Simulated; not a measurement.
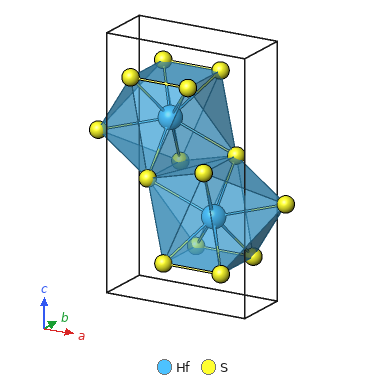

System: substitution (removed Hf, added Ti) in HfS₃. The picture shows the cell.

Structure:
```
CELL_PARAMETERS angstrom
5.03890 0.00000 0.01780
0.00000 3.56800 0.00000
-1.15210 0.00000 9.00590
ATOMIC_POSITIONS crystal
Hf 0.28390 0.75000 0.65260
Hf 0.71610 0.25000 0.34740
S 0.88570 0.75000 0.17660
S 0.11430 0.25000 0.82340
S 0.23820 0.25000 0.44670
S 0.76180 0.75000 0.55330
S 0.52950 0.25000 0.82370
S 0.47050 0.75000 0.17630
```

How it was computed, with an electronic-structure code: charge states of a point defect in a periodic supercell, each relaxed, energies over the elements' standard states with the Fermi level at the host's valence band top, point-charge and potential alignment terms added, no band filling term, levels over that top; plane waves with PAW datasets; energies extrapolated to zero smearing. Level: PBEsol, allowed.

- host atoms in supercell: 48
- wave cutoff: 420 eV
- k mesh: 2×2×2
- occupations: Gaussian
- smearing width: 0.01 eV
- k shift: (0.5, 0.5, 0.5) (mesh steps)
- start displacement: 0 Å
- defect kind: substitution
- removed element: Hf
- added element: Ti
- defect place: (0.2839, 0.75, 0.6526) (fraction of the host cell vector)
- host gap: 0.886 eV
- static dielectric xx yy zz: (10.68, 15.9, 5.98)

What does the calculation give for the formation energy of each charge state against the Fermi level?

Of the charges run, 0 is the lowest at every Fermi level in the gap, so no transition level between them lies inside it. Of the charges run, the lowest is 0 at the valence band top, 0 at mid-gap and 0 at the conduction band bottom, 0.89 eV higher. With the Fermi level at mid-gap the formation energy is 0.9 eV against the elements' standard states.

```tsv
charge	formation energy with the Fermi level at the valence band top (eV)
+1	1.17
0	0.87
-1	2.19
```

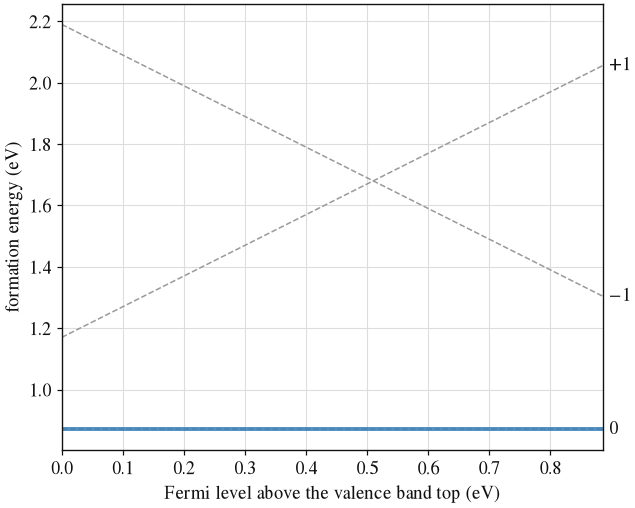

The thick line follows the lowest charge state; the axis spans the host's computed gap.

Caveats: a crossing between the sampled k points may be missed; bands overlap; charged cell in a neutralising background; coarse k mesh; small supercell; starting moments lost; symmetry that the supercell leaves at the site kept.

Wall-clock times with 48 atoms in the input: PBEsol single point, 22 s on 4 threads of Intel Xeon Platinum 8488C (Sapphire Rapids); PBEsol relaxation (3 runs), 3.2 to 5 min each on 4 threads of Intel Xeon 6975P-C (Granite Rapids). Launch command: `dft run input.yaml --threads 4 --pin off --max-ram 10240MiB --backend cpu --events-out ev --progress --plain --runs-dir out`. Each time covers all that its run computed. The machines were shared with other jobs. The program was a development build.
